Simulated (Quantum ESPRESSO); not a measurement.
## Single-point calculation of ZrSe$_{2}$ (part 3 of 3)

Continued. System: ZrSe$_{2}$ (3 atoms in the cell). Method: Kohn-Sham DFT of a periodic cell, PBEsol, GBRV 1.5 PBEsol, no spin polarisation (Quantum ESPRESSO 7.5); cutoff 612.26 eV, 7×7×4 k-mesh, fermi-dirac of 0.1 eV. The structure derives from an entry of the Crystallography Open Database. The settings are looser than a standard set-up, so the numbers are not reference values.

Geometry of the input (Å; fractional positions):
```
3.7980  0.0000  0.0000
-1.8990  3.2892  0.0000
0.0000  0.0000  6.1920
Zr -0.0104  -0.0164  0.0129
Se 0.6655  0.3695  0.7514
Se 0.3290  0.6531  0.2481
```

Output, continued:
```
   -42.1558 -20.3094 -20.2530 -20.2110  -5.1304  -4.7120   3.0945   3.5106
     3.9919   4.8580   4.9741   5.3468   8.6993   9.3229   9.7159  11.2282
    12.1295  14.0529  14.9509

          k =-0.2857 0.4949-0.1533 (  2661 PWs)   bands (ev):

   -42.1558 -20.3058 -20.2551 -20.2112  -5.1279  -4.7140   3.1114   3.5021
     3.9504   4.7408   4.9986   5.4339   8.7522   9.3085   9.7520  11.2636
    12.0143  14.0910  15.0381

          k = 0.2857-0.4949-0.1533 (  2661 PWs)   bands (ev):

   -42.1558 -20.3058 -20.2551 -20.2112  -5.1198  -4.7228   3.0773   3.5178
     3.9839   4.7187   5.0201   5.4253   8.7191   9.3878   9.7232  11.2553
    12.0699  14.0776  14.6564

          k = 0.5714 0.0000 0.1533 (  2661 PWs)   bands (ev):

   -42.1559 -20.3036 -20.2560 -20.2117  -5.1206  -4.7196   3.1447   3.4444
     3.9416   4.6963   4.9944   5.4888   8.8467   9.3226   9.7371  11.2767
    11.8482  14.1338  14.9579

          k =-0.5714-0.0000 0.1533 (  2661 PWs)   bands (ev):

   -42.1559 -20.3036 -20.2560 -20.2117  -5.1198  -4.7204   3.1275   3.4544
     3.9540   4.7394   4.9162   5.5214   8.8282   9.3577   9.7245  11.3019
    11.8305  14.1040  14.8607

          k =-0.2857 0.4949 0.3067 (  2662 PWs)   bands (ev):

   -42.1558 -20.3058 -20.2551 -20.2113  -5.1279  -4.7145   3.0824   3.4049
     4.0849   4.6421   5.2342   5.3768   8.7165   9.1454   9.6697  11.5396
    12.3470  14.1830  14.4767

          k = 0.5714 0.0000-0.3067 (  2662 PWs)   bands (ev):

   -42.1559 -20.3036 -20.2560 -20.2118  -5.1196  -4.7206   3.1011   3.3309
     4.0801   4.6367   5.1522   5.5273   8.7867   9.1410   9.6526  11.6164
    12.0936  14.1818  14.4484

     the Fermi energy is     7.3285 ev

!    total energy              =    -186.02653259 Ry
     estimated scf accuracy    <          3.9E-11 Ry
     smearing contrib. (-TS)   =      -0.00048326 Ry
     internal energy E=F+TS    =    -186.02604933 Ry

     The total energy is F=E-TS. E is the sum of the following terms:
     one-electron contribution =     -50.06154473 Ry
     hartree contribution      =      33.19266087 Ry
     xc contribution           =     -76.51045991 Ry
     ewald contribution        =     -92.64670556 Ry

     convergence has been achieved in  10 iterations

     negative rho (up, down):  6.320E-02 0.000E+00

     Forces acting on atoms (cartesian axes, Ry/au):

     atom    1 type  1   force =     0.00299936    0.00771597   -0.03055106
     atom    2 type  2   force =     0.00601858   -0.02197644    0.00297359
     atom    3 type  2   force =    -0.00901794    0.01426047    0.02757746

     Total force =     0.050746     Total SCF correction =     0.000005

     Computing stress (Cartesian axis) and pressure

     negative rho (up, down):  6.320E-02 0.000E+00
          total   stress  (Ry/bohr**3)                   (kbar)     P=       -1.51
  -0.00011896   0.00002988  -0.00007968          -17.50        4.40      -11.72
   0.00002988  -0.00001174   0.00019867            4.40       -1.73       29.22
  -0.00007968   0.00019867   0.00009993          -11.72       29.22       14.70

=------------------------------------------------------------------------------=
   JOB DONE.
=------------------------------------------------------------------------------=
```

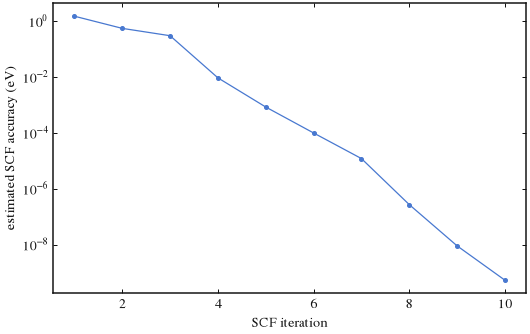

Figure 1. Convergence of the self-consistent field: estimated SCF accuracy against the iteration. The field takes 10 iterations in all.

Time and hardware: the PBEsol single point behind this (3 atoms in its input) took 84 s of wall time on one thread of Arm Neoverse V1. Command: `OMP_NUM_THREADS=1 pw.x -in pw.in > pw.out`. The host was shared with other jobs, which can slow a run.
